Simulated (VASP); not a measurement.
## Run report: ZrO$_{2}$, dielectric calculation (part 1 of 2)

System: ZrO$_{2}$ (12 atoms in the cell).
Method: Kohn-Sham DFT of a periodic cell, PBE, VASP PAW PBE potentials, recommended (VASP 6.6.1).

The structure derives from an entry of the Crystallography Open Database. The run did not end well. It belongs to a series of runs on one base structure; here: grid = ENCUT=650 k=5x5x5 EDIFF=1e-08 PREC=Accurate LREAL=False SIGMA=0.01.

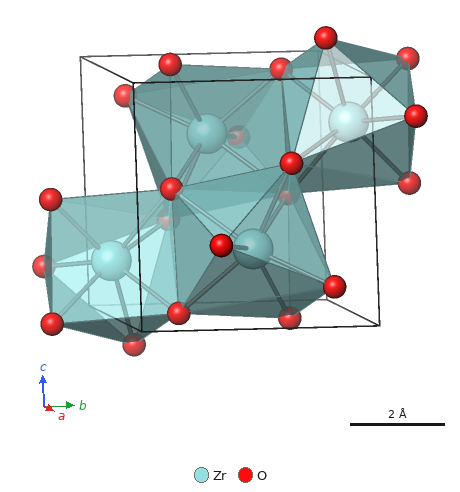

Figure 1. The structure as given in the input (polyhedral view of the cell of the calculation, seen slightly off an axis; polyhedra are completed across the faces of the cell).

## Outcome

| quantity | value |
| --- | --- |
| outcome | stopped at the time limit |
| space group (tolerance 0.01 Å) | P2₁/c (14) |
| hardware | 1 thread of Intel Xeon (Granite Rapids), 64 GiB of memory available, shared host |

Settings chosen away from the usual ones: grid = ENCUT=650 k=5x5x5 EDIFF=1e-08 PREC=Accurate LREAL=False SIGMA=0.01. The run was cut off by its time limit, so the output is incomplete.

## INCAR
```
PREC = Accurate
ENCUT = 650
EDIFF = 1E-8
ISMEAR = 0
SIGMA = 0.01
LREAL = F
LASPH = T
NELM = 100
ALGO = Normal
ISIF = 2
LWAVE = F
LCHARG = F
GGA = PE
LEPSILON = T
```

## KPOINTS
```
Automatic mesh
0
Gamma
  5 5 5
```

## POSCAR
```
ZrO2
1.0
    5.1487000000      0.0000000000      0.0000000000
    0.0000000000      5.2023000000      0.0000000000
   -0.8477618041      0.0000000000      5.2551587544
Zr O
4 8
Direct
    0.2762000000      0.4603000000      0.7090000000
    0.7238000000      0.9603000000      0.7910000000
    0.7238000000      0.5397000000      0.2910000000
    0.2762000000      0.0397000000      0.2090000000
    0.0694000000      0.1685000000      0.8463000000
    0.9306000000      0.6685000000      0.6537000000
    0.9306000000      0.8315000000      0.1537000000
    0.0694000000      0.3315000000      0.3463000000
    0.4490000000      0.7441000000      0.9792000000
    0.5510000000      0.2441000000      0.5208000000
    0.5510000000      0.2559000000      0.0208000000
    0.4490000000      0.7559000000      0.4792000000
```

Launch command:
```bash
cat potpaw_PBE.64/Zr_sv/POTCAR potpaw_PBE.64/O/POTCAR > POTCAR
mpirun -np 1 vasp_std > vasp.out
```

## OSZICAR
```
N       E                     dE             d eps       ncg     rms          rms(c)
DAV:   1     0.109991760030E+04    0.10999E+04   -0.61123E+04  4446   0.203E+03
DAV:   2    -0.408166038442E+02   -0.11407E+04   -0.11001E+04  5398   0.522E+02
DAV:   3    -0.132491233917E+03   -0.91675E+02   -0.91252E+02  5826   0.143E+02
DAV:   4    -0.138699211657E+03   -0.62080E+01   -0.62037E+01  7163   0.302E+01
DAV:   5    -0.138956904600E+03   -0.25769E+00   -0.25767E+00  5820   0.490E+00    0.525E+01
DAV:   6    -0.114856865652E+03    0.24100E+02   -0.13479E+02  5599   0.532E+01    0.226E+01
DAV:   7    -0.115106615457E+03   -0.24975E+00   -0.99253E+00  6180   0.131E+01    0.125E+01
DAV:   8    -0.115093301373E+03    0.13314E-01   -0.88992E-01  5475   0.480E+00    0.134E+00
DAV:   9    -0.115086144848E+03    0.71565E-02   -0.21369E-01  5420   0.183E+00    0.724E-01
DAV:  10    -0.115087488091E+03   -0.13432E-02   -0.32848E-02  5555   0.978E-01    0.278E-01
DAV:  11    -0.115088390238E+03   -0.90215E-03   -0.32917E-03  5764   0.303E-01    0.614E-02
DAV:  12    -0.115088417031E+03   -0.26793E-04   -0.78623E-04  5363   0.118E-01    0.556E-02
DAV:  13    -0.115088420278E+03   -0.32472E-05   -0.38790E-04  5172   0.924E-02    0.340E-02
DAV:  14    -0.115088415512E+03    0.47666E-05   -0.39060E-05  5332   0.340E-02    0.367E-03
DAV:  15    -0.115088417241E+03   -0.17290E-05   -0.56560E-06  5924   0.105E-02    0.337E-03
DAV:  16    -0.115088417430E+03   -0.18902E-06   -0.10048E-06  6228   0.517E-03    0.367E-03
DAV:  17    -0.115088417134E+03    0.29593E-06   -0.51908E-07  5460   0.334E-03    0.272E-04
DAV:  18    -0.115088417149E+03   -0.15345E-07   -0.26067E-08  3796   0.865E-04    0.179E-04
DAV:  19    -0.115088417178E+03   -0.28553E-07   -0.79136E-09  3276   0.436E-04    0.189E-04
DAV:  20    -0.115088417178E+03   -0.55661E-09   -0.18116E-09  3244   0.215E-04
   1 F= -.11508842E+03 E0= -.11508842E+03  d E =-.162030E-29
 Linear response reoptimize wavefunctions
DAV:   1    -0.115088417183E+03   -0.45602E-08   -0.10781E-09  3204   0.183E-04
DAV:   2    -0.115088417183E+03   -0.21828E-10   -0.38447E-10  3172   0.911E-05
 Linear response G [H, r] |phi>, progress :
  Direction:   1
       N       E                     dE             d eps       ncg     rms
RMM:   1    -0.365439529954E+03   -0.36544E+03    0.28170E+03 10317   0.206E+02
RMM:   2    -0.364975215144E+03    0.46431E+00   -0.18623E+02  8956   0.422E+01
RMM:   3    -0.371792064015E+03   -0.68168E+01   -0.39934E+01 10600   0.145E+01
RMM:   4    -0.372960980962E+03   -0.11689E+01   -0.69408E+00 11360   0.611E+00
RMM:   5    -0.373187990398E+03   -0.22701E+00   -0.12589E+00 11515   0.234E+00
RMM:   6    -0.373225624152E+03   -0.37634E-01   -0.25844E-01 11549   0.104E+00
RMM:   7    -0.373233851884E+03   -0.82277E-02   -0.84762E-02 11685   0.488E-01
RMM:   8    -0.373235439144E+03   -0.15873E-02   -0.36903E-02 12041   0.256E-01
RMM:   9    -0.373236104810E+03   -0.66567E-03   -0.17307E-02 12025   0.148E-01
RMM:  10    -0.373236257900E+03   -0.15309E-03   -0.10167E-02 11942   0.923E-02
RMM:  11    -0.373236292086E+03   -0.34186E-04   -0.56949E-03 11813   0.629E-02
RMM:  12    -0.373236326187E+03   -0.34101E-04   -0.38086E-03 11624   0.467E-02
RMM:  13    -0.373236347147E+03   -0.20961E-04   -0.24803E-03 11538   0.381E-02
RMM:  14    -0.373236354695E+03   -0.75477E-05   -0.22038E-03 11475   0.332E-02
RMM:  15    -0.373236361051E+03   -0.63559E-05   -0.14256E-03 11429   0.306E-02
RMM:  16    -0.373236356139E+03    0.49124E-05   -0.71052E-04 11426   0.290E-02
RMM:  17    -0.373236360973E+03   -0.48349E-05   -0.11128E-03 11407   0.282E-02
RMM:  18    -0.373236361926E+03   -0.95287E-06   -0.12279E-03 11427   0.277E-02
RMM:  19    -0.373236364284E+03   -0.23578E-05   -0.13076E-03 11451   0.274E-02
 Linear response G [H, r] |phi>, progress :
  Direction:   2
       N       E                     dE             d eps       ncg     rms
RMM:   1    -0.365380546205E+03   -0.36538E+03    0.28192E+03 10251   0.206E+02
RMM:   2    -0.364947414491E+03    0.43313E+00   -0.19204E+02  8901   0.425E+01
RMM:   3    -0.371770991521E+03   -0.68236E+01   -0.40818E+01 10466   0.146E+01
RMM:   4    -0.372932745194E+03   -0.11618E+01   -0.71166E+00 11263   0.611E+00
RMM:   5    -0.373159000844E+03   -0.22626E+00   -0.13237E+00 11427   0.237E+00
RMM:   6    -0.373198703913E+03   -0.39703E-01   -0.29912E-01 11517   0.106E+00
RMM:   7    -0.373207505819E+03   -0.88019E-02   -0.10380E-01 11667   0.496E-01
RMM:   8    -0.373209408988E+03   -0.19032E-02   -0.36118E-02 12031   0.258E-01
RMM:   9    -0.373210144184E+03   -0.73520E-03   -0.18539E-02 11975   0.149E-01
RMM:  10    -0.373210361399E+03   -0.21721E-03   -0.11625E-02 11879   0.934E-02
RMM:  11    -0.373210511344E+03   -0.14995E-03   -0.62735E-03 11733   0.642E-02
RMM:  12    -0.373210541983E+03   -0.30639E-04   -0.38009E-03 11591   0.481E-02
RMM:  13    -0.373210576031E+03   -0.34048E-04   -0.27556E-03 11490   0.395E-02
RMM:  14    -0.373210595914E+03   -0.19883E-04   -0.16942E-03 11447   0.346E-02
RMM:  15    -0.373210607032E+03   -0.11119E-04   -0.14846E-03 11440   0.319E-02
RMM:  16    -0.373210614725E+03   -0.76930E-05   -0.12372E-03 11439   0.303E-02
```

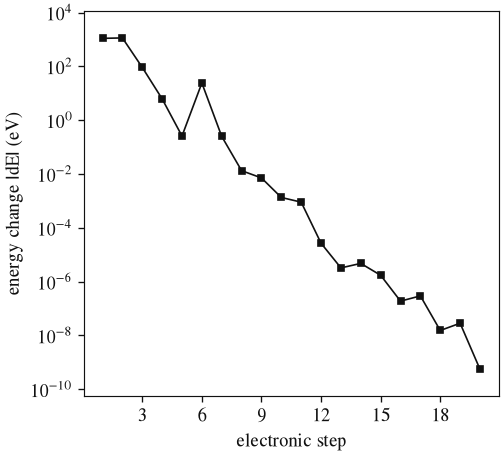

Figure 2. Convergence of the self-consistent field: energy change |dE| against the electronic step. It takes 20 electronic steps. The density is held fixed in the first few steps, and dE rises again when its update begins.

## Parts of OUTCAR
```
PREC = Accurate
   ENCUT = 650
   EDIFF = 1E-8
   ISMEAR = 0
   LREAL = F
   LASPH = T
   NELM = 100
   ISIF = 2
   GGA = PE
   LEPSILON = T

 Found     39 irreducible k-points:

 Following reciprocal coordinates:
            Coordinates               Weight
  0.000000  0.000000  0.000000      1.000000
  0.200000  0.000000  0.000000      2.000000
  0.400000  0.000000  0.000000      2.000000
  0.000000  0.200000  0.000000      2.000000
  0.200000  0.200000  0.000000      4.000000
  0.400000  0.200000  0.000000      4.000000
   k-points           NKPTS =     39   k-points in BZ     NKDIM =     39   number of bands    NBANDS=     57
   number of dos      NEDOS =    301   number of ions     NIONS =     12
   total plane-waves  NPLWV = 110592
   dimension x,y,z NGX =    48 NGY =   48 NGZ =   48
   dimension x,y,z NGXF=    96 NGYF=   96 NGZF=   96
   ions per type =               4   8
   NGX,Y,Z   is equivalent  to a cutoff of  15.50, 15.34, 14.99 a.u.
   NGXF,Y,Z  is equivalent  to a cutoff of  31.00, 30.68, 29.98 a.u.
 SYSTEM =  unknown system
   PREC   = accura    normal or accurate (medium, high low for compatibility)
   ISTART =      0    job   : 0-new  1-cont  2-samecut
   ICHARG =      2    charge: 1-file 2-atom 10-const
   ISPIN  =      1    spin polarized calculation?
   LNONCOLLINEAR =      F non collinear calculations
   LSORBIT =      F    spin-orbit coupling
   LASPH  =      T    aspherical Exc in radial PAW
   ENCUT  =  650.0 eV  47.77 Ry    6.91 a.u.  10.70 10.81 11.07*2*pi/ulx,y,z
   NELM   =    100;   NELMIN=  2; NELMDL= -5     # of ELM steps
   EDIFF  = 0.1E-07   stopping-criterion for ELM
   LREAL  =      F    real-space projection
   EDIFFG = 0.1E-06   stopping-criterion for IOM
   NSW    =      0    number of steps for IOM
   IBRION =     -1    ionic relax: 0-MD 1-quasi-New 2-CG
   NFREE  =      0    steps in history (QN), initial steepest desc. (CG)
   ISIF   =      2    stress and relaxation
   ISYM   =      2    0-nonsym 1-usesym 2-fastsym
   POTIM  = 0.5000    time-step for ionic-motion
   TEBEG  =    0.0;   TEEND  =   0.0 temperature during run
   PSTRESS=    0.0 pullay stress
   NELECT =      96.0000    total number of electrons
   NUPDOWN=      -1.0000    fix difference up-down
   EMIN   =  10.00;   EMAX   =-10.00  energy-range for DOS
   EFERMI =   0.00;   METHOD = LEGACY
   ISMEAR =     0;   SIGMA  =   0.01  broadening in eV -4-tet -1-fermi 0-gaus
   EFERMI_NEDOS =   21; number of points for ismear=-14 and -15
   IALGO  =     38    algorithm
   IMIX   =      4    mixing-type and parameters
     AMIX     =   0.40;   BMIX     =  1.00
     AMIX_MAG =   1.60;   BMIX_MAG =  1.00
  volume/ion in A,a.u.               =      11.73        79.16
  Fermi-wavevector in a.u.,A,eV,Ry     =   1.441028  2.723147 28.253322  2.076561
  Thomas-Fermi vector in A             =   2.559706
   LORBIT       =      0    0 simple, 1 ext, 2 COOP (PROOUT), +10 PAW based schemes
   GGA     = PE    functional components
   LHFCALC =     F    Hartree Fock is set to
   AEXX    =    0.0000 exact exchange contribution
   IVDW    =     0    specifies the selected vdW correction
   LEPSILON=     T    determine dielectric tensor
   LRPA    =     F    only Hartree local field effects (RPA)
 non-spin polarized calculation
 Gauss-broadening in eV      SIGMA  =   0.01
  energy-cutoff  :      650.00
  volume of cell :      140.76
 maximum number of plane-waves:      5309
 NGX is ok and might be reduce to    48
   NGX = 21   NGY = 21   NGZ = 23

 number of electron      96.0000004 magnetization

 Free energy of the ion-electron system (eV)
  ---------------------------------------------------
  ext. energy  EPLUGINS =         0.00000000
  ---------------------------------------------------
  free energy    TOTEN  =      -115.08841718 eV

  energy without entropy =     -115.08841718  energy(sigma->0) =     -115.08841718

 E-fermi :   5.9795     XC(G=0): -11.3428     alpha+bet :-14.8010

 val. band max:        5.9029507803   @ k =   0.0000   0.0000   0.0000
 cond. band min:       9.5910205516   @ k =   0.4000   0.0000   0.2000
 fundamental gap:      3.6880697714
 Fermi energy:         5.9794942922

 k-point     1 :       0.0000    0.0000    0.0000
  band No.  band energies     occupation
      1     -41.6344      2.00000
      2     -41.5725      2.00000
      3     -41.5644      2.00000
      4     -41.5643      2.00000
      5     -20.2821      2.00000
      6     -20.2219      2.00000
      7     -20.2162      2.00000
      8     -19.8743      2.00000
      9     -19.7902      2.00000
     10     -19.7323      2.00000
     11     -19.6757      2.00000
     12     -19.6437      2.00000
     13     -19.6058      2.00000
     14     -19.5727      2.00000
     15     -19.5292      2.00000
     16     -19.4545      2.00000
     17     -11.7118      2.00000
     18     -10.7383      2.00000
     19     -10.5752      2.00000
     20     -10.4849      2.00000
     21      -9.9171      2.00000
     22      -9.8401      2.00000
     23      -9.6279      2.00000
     24      -9.5235      2.00000
     25       0.8795      2.00000
     26       0.8835      2.00000
     27       1.3367      2.00000
     28       1.4844      2.00000
     29       1.4875      2.00000
     30       1.8347      2.00000
     31       2.6782      2.00000
     32       2.8369      2.00000
     33       3.1119      2.00000
     34       3.3052      2.00000
     35       3.3573      2.00000
     36       3.4172      2.00000
     37       4.0156      2.00000
     38       4.0606      2.00000
     39       4.1096      2.00000
     40       4.1534      2.00000
     41       4.2644      2.00000
     42       4.7082      2.00000
     43       4.8004      2.00000
     44       5.0866      2.00000
     45       5.3074      2.00000
     46       5.4012      2.00000
     47       5.6860      2.00000
     48       5.9030      2.00000
     49       9.9353      0.00000
     50      10.2784      0.00000
     51      10.5563      0.00000
     52      10.8286      0.00000
     53      10.9119      0.00000
     54      11.3074      0.00000
     55      11.4056      0.00000
     56      11.7142      0.00000
     57      11.7627      0.00000
```
